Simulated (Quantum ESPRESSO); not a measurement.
# Band-structure run, with input and output: VO2 (part 1 of 4)

The run: band-structure run of VO2 (P2₁/c, 12 atoms in the cell). Method and program: Kohn-Sham DFT of a periodic cell, PBE, SG15 PBE 1.2 (Quantum ESPRESSO 7.5).

The structure derives from a Materials Project entry. The run did not end well.

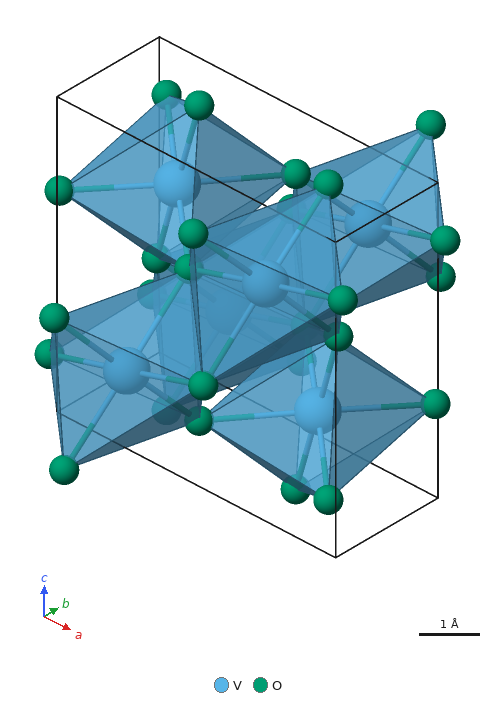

The input geometry (polyhedral view of the cell of the calculation, seen slightly off an axis; polyhedra are completed across the faces of the cell).

## The input
```
&CONTROL
  calculation = 'scf'
  prefix = 'pwscf'
  outdir = './tmp'
  pseudo_dir = './pseudo'
  tprnfor = .true.
  tstress = .true.
  disk_io = 'low'
/
&SYSTEM
  ibrav = 0
  nat = 12
  ntyp = 2
  ecutwfc = 70
  nbnd = 67
  occupations = 'smearing'
  smearing = 'fd'
  degauss = 0.00367493
  nspin = 2
  starting_magnetization(1) = 0.1538
  starting_magnetization(2) = 0
/
&ELECTRONS
  conv_thr = 2.4d-09
  electron_maxstep = 120
  mixing_beta = 0.3
/
ATOMIC_SPECIES
V     50.9415 V_ONCV_PBE-1.2.upf
O     15.9990 O_ONCV_PBE-1.2.upf
CELL_PARAMETERS bohr
  10.2734675490    0.0000000000    0.0000000000
   0.0000000000    8.5131330435    0.0000000000
  -3.8489971806    0.0000000000    9.5197396360
ATOMIC_POSITIONS bohr
V      1.6160965641    0.0358913689    2.3340878429
V      6.7328723947    4.2924578907    2.4257819751
V      4.8083738044    8.4772416746    7.1856517931
V     -0.3084020262    4.2206751528    7.0939576609
O      3.7291111691    2.5422684076    0.9610177163
O      4.6198577897    6.7988349294    3.7988521017
O      2.6953591994    5.9708646358    8.5587219197
O      1.8046125788    1.7142981141    5.7208875343
O     -2.4387763775    6.7961618056    8.5767142277
O      6.9387481557    2.5395952839    5.7028952263
O      8.8632467460    1.7169712379    0.9430254083
O     -0.5142777872    5.9735377596    3.8168444097
K_POINTS automatic
4 5 4 0 0 0
```

## File pp_density.in
```
&INPUTPP
  prefix = 'pwscf'
  outdir = './tmp'
  filplot = 'density.dat'
  plot_num = 0
/
&PLOT
  nfile = 1
  filepp(1) = 'density.dat'
  iflag = 3
  output_format = 6
  fileout = 'density.cube'
/
```

## File pp_potential.in
```
&INPUTPP
  prefix = 'pwscf'
  outdir = './tmp'
  filplot = 'potential.dat'
  plot_num = 11
/
&PLOT
  nfile = 1
  filepp(1) = 'potential.dat'
  iflag = 3
  output_format = 6
  fileout = 'potential.cube'
/
```

## File pp_spin.in
```
&INPUTPP
  prefix = 'pwscf'
  outdir = './tmp'
  filplot = 'spin.dat'
  plot_num = 6
/
&PLOT
  nfile = 1
  filepp(1) = 'spin.dat'
  iflag = 3
  output_format = 6
  fileout = 'spin.cube'
/
```

## File pp_elf.in
```
&INPUTPP
  prefix = 'pwscf'
  outdir = './tmp'
  filplot = 'elf.dat'
  plot_num = 8
/
&PLOT
  nfile = 1
  filepp(1) = 'elf.dat'
  iflag = 3
  output_format = 6
  fileout = 'elf.cube'
/
```

## File bands.in
```
&CONTROL
  calculation = 'bands'
  prefix = 'pwscf'
  outdir = './tmp'
  pseudo_dir = './pseudo'
  disk_io = 'low'
  verbosity = 'high'
/
&SYSTEM
  ibrav = 0
  nat = 12
  ntyp = 2
  ecutwfc = 70
  nbnd = 67
  occupations = 'smearing'
  smearing = 'fd'
  degauss = 0.00367493
  nspin = 2
  starting_magnetization(1) = 0.1538
  starting_magnetization(2) = 0
/
&ELECTRONS
  conv_thr = 1d-08
  electron_maxstep = 120
  mixing_beta = 0.3
  diago_full_acc = .true.
/
ATOMIC_SPECIES
V     50.9415 V_ONCV_PBE-1.2.upf
O     15.9990 O_ONCV_PBE-1.2.upf
CELL_PARAMETERS bohr
  10.2734675490    0.0000000000    0.0000000000
   0.0000000000    8.5131330435    0.0000000000
  -3.8489971806    0.0000000000    9.5197396360
ATOMIC_POSITIONS bohr
V      1.6160965641    0.0358913689    2.3340878429
V      6.7328723947    4.2924578907    2.4257819751
V      4.8083738044    8.4772416746    7.1856517931
V     -0.3084020262    4.2206751528    7.0939576609
O      3.7291111691    2.5422684076    0.9610177163
O      4.6198577897    6.7988349294    3.7988521017
O      2.6953591994    5.9708646358    8.5587219197
O      1.8046125788    1.7142981141    5.7208875343
O     -2.4387763775    6.7961618056    8.5767142277
O      6.9387481557    2.5395952839    5.7028952263
O      8.8632467460    1.7169712379    0.9430254083
O     -0.5142777872    5.9735377596    3.8168444097
K_POINTS crystal
60
 0.0000000000  0.0000000000  0.0000000000 1
-0.0833333333  0.0000000000  0.0000000000 1
-0.1666666667  0.0000000000  0.0000000000 1
-0.2500000000  0.0000000000  0.0000000000 1
-0.3333333333  0.0000000000  0.0000000000 1
-0.4166666667  0.0000000000  0.0000000000 1
-0.5000000000  0.0000000000  0.0000000000 1
-0.5341071000  0.0000000000  0.0909465985 1
-0.5682142001  0.0000000000  0.1818931969 1
-0.6023213001  0.0000000000  0.2728397954 1
-0.6364284002  0.0000000000  0.3637863938 1
-0.5682142001  0.0000000000  0.4318931969 1
-0.5000000000  0.0000000000  0.5000000000 1
-0.5000000000 -0.0714285714  0.5000000000 1
-0.5000000000 -0.1428571429  0.5000000000 1
-0.5000000000 -0.2142857143  0.5000000000 1
-0.5000000000 -0.2857142857  0.5000000000 1
-0.5000000000 -0.3571428571  0.5000000000 1
-0.5000000000 -0.4285714286  0.5000000000 1
-0.5000000000 -0.5000000000  0.5000000000 1
-0.4317857999 -0.5000000000  0.5681068031 1
-0.3635715998 -0.5000000000  0.6362136062 1
-0.2726786999 -0.5000000000  0.6021602046 1
-0.1817857999 -0.5000000000  0.5681068031 1
-0.0908929000 -0.5000000000  0.5340534015 1
 0.0000000000 -0.5000000000  0.5000000000 1
 0.0000000000 -0.4375000000  0.5000000000 1
 0.0000000000 -0.3750000000  0.5000000000 1
 0.0000000000 -0.3125000000  0.5000000000 1
 0.0000000000 -0.2500000000  0.5000000000 1
 0.0000000000 -0.1875000000  0.5000000000 1
 0.0000000000 -0.1250000000  0.5000000000 1
 0.0000000000 -0.0625000000  0.5000000000 1
 0.0000000000  0.0000000000  0.5000000000 1
-0.0908929000  0.0000000000  0.5340534015 1
-0.1817857999  0.0000000000  0.5681068031 1
-0.2726786999  0.0000000000  0.6021602046 1
-0.3635715998  0.0000000000  0.6362136062 1
-0.6364284002 -0.5000000000  0.3637863938 1
-0.6023213001 -0.5000000000  0.2728397954 1
-0.5682142001 -0.5000000000  0.1818931969 1
-0.5341071000 -0.5000000000  0.0909465985 1
-0.5000000000 -0.5000000000  0.0000000000 1
-0.4285714286 -0.5000000000  0.0000000000 1
-0.3571428571 -0.5000000000  0.0000000000 1
-0.2857142857 -0.5000000000  0.0000000000 1
-0.2142857143 -0.5000000000  0.0000000000 1
-0.1428571429 -0.5000000000  0.0000000000 1
-0.0714285714 -0.5000000000  0.0000000000 1
 0.0000000000 -0.5000000000  0.0000000000 1
-0.5000000000  0.0000000000  0.0000000000 1
-0.5000000000 -0.0555555556  0.0000000000 1
-0.5000000000 -0.1111111111  0.0000000000 1
-0.5000000000 -0.1666666667  0.0000000000 1
-0.5000000000 -0.2222222222  0.0000000000 1
-0.5000000000 -0.2777777778  0.0000000000 1
-0.5000000000 -0.3333333333  0.0000000000 1
-0.5000000000 -0.3888888889  0.0000000000 1
-0.5000000000 -0.4444444444  0.0000000000 1
-0.5000000000 -0.5000000000  0.0000000000 1
```

Command:
```bash
OMP_NUM_THREADS=1 mpirun -n 2 pw.x -nk 2 -in pw.in > pw.out
OMP_NUM_THREADS=1 mpirun -n 1 pp.x -in pp_density.in > pp_density.out
OMP_NUM_THREADS=1 mpirun -n 1 pp.x -in pp_potential.in > pp_potential.out
OMP_NUM_THREADS=1 mpirun -n 1 pp.x -in pp_spin.in > pp_spin.out
OMP_NUM_THREADS=1 mpirun -n 1 pp.x -in pp_elf.in > pp_elf.out
OMP_NUM_THREADS=1 mpirun -n 2 pw.x -nk 2 -in bands.in > bands.out
```

## Output
```
This program is part of the open-source Quantum ESPRESSO suite
     for quantum simulation of materials; please cite
         "P. Giannozzi et al., J. Phys.:Condens. Matter 21 395502 (2009);
         "P. Giannozzi et al., J. Phys.:Condens. Matter 29 465901 (2017);
         "P. Giannozzi et al., J. Chem. Phys. 152 154105 (2020);
          URL
     in publications or presentations arising from this work. More details at

     Message from routine setup:
     using ibrav=0 with symmetry is DISCOURAGED, use correct ibrav instead

     K-points division:     npool     =       2
     Subspace diagonalization in iterative solution of the eigenvalue problem:
     a serial algorithm will be used

     G-vector sticks info
     --------------------
     sticks:   dense  smooth     PW     G-vecs:    dense   smooth      PW
     Sum        1951    1951    565                65927    65927   10249

     Using Slab Decomposition

     bravais-lattice index     =            0
     lattice parameter (alat)  =      10.2735  a.u.
     unit-cell volume          =     832.5907 (a.u.)^3
     number of atoms/cell      =           12
     number of atomic types    =            2
     number of electrons       =       100.00
     number of Kohn-Sham states=           67
     kinetic-energy cutoff     =      70.0000  Ry
     charge density cutoff     =     280.0000  Ry
     scf convergence threshold =      2.4E-09
     mixing beta               =       0.3000
     number of iterations used =            8  plain     mixing
     Exchange-correlation= PBE
                           (   1   4   3   4   0   0   0)

     celldm(1)=  10.273468  celldm(2)=   0.000000  celldm(3)=   0.000000
     celldm(4)=   0.000000  celldm(5)=   0.000000  celldm(6)=   0.000000

     crystal axes: (cart. coord. in units of alat)
               a(1) = (   1.000000   0.000000   0.000000 )
               a(2) = (   0.000000   0.828652   0.000000 )
               a(3) = (  -0.374654   0.000000   0.926634 )

     reciprocal axes: (cart. coord. in units 2 pi/alat)
               b(1) = (  1.000000 -0.000000  0.404317 )
               b(2) = (  0.000000  1.206779 -0.000000 )
               b(3) = (  0.000000  0.000000  1.079175 )

     PseudoPot. # 1 for V  read from file:
     V_ONCV_PBE-1.2.upf
     Pseudo is Norm-conserving, Zval = 13.0
     Generated using ONCVPSP code by D. R. Hamann
     Using radial grid of  602 points,  6 beta functions with:
                l(1) =   0
                l(2) =   0
                l(3) =   1
                l(4) =   1
                l(5) =   2
                l(6) =   2

     PseudoPot. # 2 for O  read from file:
     O_ONCV_PBE-1.2.upf
     Pseudo is Norm-conserving, Zval =  6.0
     Generated using ONCVPSP code by D. R. Hamann
     Using radial grid of  602 points,  4 beta functions with:
                l(1) =   0
                l(2) =   0
                l(3) =   1
                l(4) =   1

     atomic species   valence    mass     pseudopotential
     V                13.00    50.94150     V ( 1.00)
     O                 6.00    15.99900     O ( 1.00)

     Starting magnetic structure
     atomic species   magnetization
     V               0.154
     O               0.000

      4 Sym. Ops., with inversion, found ( 2 have fractional translation)

   Cartesian axes

     site n.     atom                  positions (alat units)
         1        V      tau(   1) = (   0.1573078   0.0034936   0.2271957  )
         2        V      tau(   2) = (   0.6553651   0.4178198   0.2361211  )
         3        V      tau(   3) = (   0.4680381   0.8251588   0.6994378  )
         4        V      tau(   4) = (  -0.0300193   0.4108326   0.6905125  )
         5        O      tau(   5) = (   0.3629847   0.2474596   0.0935437  )
         6        O      tau(   6) = (   0.4496883   0.6617858   0.3697731  )
         7        O      tau(   7) = (   0.2623612   0.5811927   0.8330899  )
         8        O      tau(   8) = (   0.1756576   0.1668666   0.5568604  )
         9        O      tau(   9) = (  -0.2373859   0.6615256   0.8348412  )
        10        O      tau(  10) = (   0.6754047   0.2471994   0.5551091  )
        11        O      tau(  11) = (   0.8627318   0.1671267   0.0917923  )
        12        O      tau(  12) = (  -0.0500588   0.5814529   0.3715245  )

     number of k points=    30  Fermi-Dirac smearing, width (Ry)=  0.0037
                       cart. coord. in units 2pi/alat
        k(    1) = (   0.0000000   0.0000000   0.0000000), wk =   0.0125000
        k(    2) = (   0.0000000   0.0000000   0.2697938), wk =   0.0250000
        k(    3) = (   0.0000000   0.0000000  -0.5395876), wk =   0.0125000
        k(    4) = (   0.0000000   0.2413557   0.0000000), wk =   0.0250000
        k(    5) = (   0.0000000   0.2413557   0.2697938), wk =   0.0500000
        k(    6) = (   0.0000000   0.2413557  -0.5395876), wk =   0.0250000
        k(    7) = (   0.0000000   0.4827115   0.0000000), wk =   0.0250000
        k(    8) = (   0.0000000   0.4827115   0.2697938), wk =   0.0500000
        k(    9) = (   0.0000000   0.4827115  -0.5395876), wk =   0.0250000
        k(   10) = (   0.2500000   0.0000000   0.1010794), wk =   0.0250000
        k(   11) = (   0.2500000   0.0000000   0.3708732), wk =   0.0250000
        k(   12) = (   0.2500000   0.0000000  -0.4385083), wk =   0.0250000
        k(   13) = (   0.2500000   0.0000000  -0.1687144), wk =   0.0250000
        k(   14) = (   0.2500000   0.2413557   0.1010794), wk =   0.0500000
        k(   15) = (   0.2500000   0.2413557   0.3708732), wk =   0.0500000
        k(   16) = (   0.2500000   0.2413557  -0.4385083), wk =   0.0500000
        k(   17) = (   0.2500000   0.2413557  -0.1687144), wk =   0.0500000
        k(   18) = (   0.2500000   0.4827115   0.1010794), wk =   0.0500000
        k(   19) = (   0.2500000   0.4827115   0.3708732), wk =   0.0500000
        k(   20) = (   0.2500000   0.4827115  -0.4385083), wk =   0.0500000
        k(   21) = (   0.2500000   0.4827115  -0.1687144), wk =   0.0500000
        k(   22) = (  -0.5000000   0.0000000  -0.2021587), wk =   0.0125000
        k(   23) = (  -0.5000000   0.0000000   0.0676351), wk =   0.0250000
        k(   24) = (  -0.5000000   0.0000000  -0.7417464), wk =   0.0125000
        k(   25) = (  -0.5000000   0.2413557  -0.2021587), wk =   0.0250000
        k(   26) = (  -0.5000000   0.2413557   0.0676351), wk =   0.0500000
        k(   27) = (  -0.5000000   0.2413557  -0.7417464), wk =   0.0250000
        k(   28) = (  -0.5000000   0.4827115  -0.2021587), wk =   0.0250000
        k(   29) = (  -0.5000000   0.4827115   0.0676351), wk =   0.0500000
        k(   30) = (  -0.5000000   0.4827115  -0.7417464), wk =   0.0250000

     Dense  grid:    65927 G-vectors     FFT dimensions: (  60,  48,  60)

     Generating pointlists ...
     new r_m :   0.1427 (alat units)  1.4661 (a.u.) for type    1
     new r_m :   0.1427 (alat units)  1.4661 (a.u.) for type    2

     Initial potential from superposition of free atoms

     starting charge      99.6525, renormalised to     100.0000
     Starting wfcs are random

     Self-consistent Calculation

     iteration #  1     ecut=    70.00 Ry     beta= 0.30
     Davidson diagonalization with overlap
     ethr =  1.00E-02,  avg # of iterations = 14.3

     total energy              =    -824.19277380 Ry
     estimated scf accuracy    <       5.29174040 Ry

     total magnetization       =     4.00 Bohr mag/cell
     absolute magnetization    =     4.47 Bohr mag/cell

     iteration #  2     ecut=    70.00 Ry     beta= 0.30
     Davidson diagonalization with overlap
     ethr =  5.29E-03,  avg # of iterations =  2.6

     total energy              =    -825.17526545 Ry
     estimated scf accuracy    <       0.89137084 Ry

     total magnetization       =     4.04 Bohr mag/cell
     absolute magnetization    =     6.36 Bohr mag/cell

     iteration #  3     ecut=    70.00 Ry     beta= 0.30
     Davidson diagonalization with overlap
     ethr =  8.91E-04,  avg # of iterations =  2.5

     total energy              =    -825.36350920 Ry
     estimated scf accuracy    <       0.15803221 Ry

     total magnetization       =     4.00 Bohr mag/cell
     absolute magnetization    =     5.31 Bohr mag/cell

     iteration #  4     ecut=    70.00 Ry     beta= 0.30
     Davidson diagonalization with overlap
     ethr =  1.58E-04,  avg # of iterations =  6.3

     total energy              =    -825.40135445 Ry
     estimated scf accuracy    <       0.07854268 Ry

     total magnetization       =     4.00 Bohr mag/cell
     absolute magnetization    =     5.66 Bohr mag/cell

     iteration #  5     ecut=    70.00 Ry     beta= 0.30
     Davidson diagonalization with overlap
     ethr =  7.85E-05,  avg # of iterations =  1.6

     total energy              =    -825.41455862 Ry
     estimated scf accuracy    <       0.00401506 Ry

     total magnetization       =     4.00 Bohr mag/cell
     absolute magnetization    =     5.38 Bohr mag/cell

     iteration #  6     ecut=    70.00 Ry     beta= 0.30
     Davidson diagonalization with overlap
     ethr =  4.02E-06,  avg # of iterations =  4.0

     total energy              =    -825.41550601 Ry
     estimated scf accuracy    <       0.00035312 Ry

     total magnetization       =     4.00 Bohr mag/cell
     absolute magnetization    =     5.40 Bohr mag/cell

     iteration #  7     ecut=    70.00 Ry     beta= 0.30
     Davidson diagonalization with overlap
     ethr =  3.53E-07,  avg # of iterations =  3.3

     total energy              =    -825.41534322 Ry
     estimated scf accuracy    <       0.00159053 Ry

     total magnetization       =     4.00 Bohr mag/cell
     absolute magnetization    =     5.41 Bohr mag/cell

     iteration #  8     ecut=    70.00 Ry     beta= 0.30
     Davidson diagonalization with overlap
     ethr =  3.53E-07,  avg # of iterations =  3.7

     total energy              =    -825.41558894 Ry
     estimated scf accuracy    <       0.00002980 Ry

     total magnetization       =     4.00 Bohr mag/cell
     absolute magnetization    =     5.37 Bohr mag/cell

     iteration #  9     ecut=    70.00 Ry     beta= 0.30
     Davidson diagonalization with overlap
     ethr =  2.98E-08,  avg # of iterations =  3.9

     total energy              =    -825.41560649 Ry
     estimated scf accuracy    <       0.00009188 Ry

     total magnetization       =     4.00 Bohr mag/cell
     absolute magnetization    =     5.37 Bohr mag/cell

     iteration # 10     ecut=    70.00 Ry     beta= 0.30
     Davidson diagonalization with overlap
     ethr =  2.98E-08,  avg # of iterations =  1.7

     total energy              =    -825.41561116 Ry
     estimated scf accuracy    <       0.00001912 Ry

     total magnetization       =     4.00 Bohr mag/cell
     absolute magnetization    =     5.37 Bohr mag/cell

     iteration # 11     ecut=    70.00 Ry     beta= 0.30
     Davidson diagonalization with overlap
     ethr =  1.91E-08,  avg # of iterations =  1.1
```

The PBE band structure behind this (12 atoms in its input) lasted 10 min of wall time on 2 MPI ranks of Arm Neoverse V1. The host was shared with other jobs, which can slow a run.
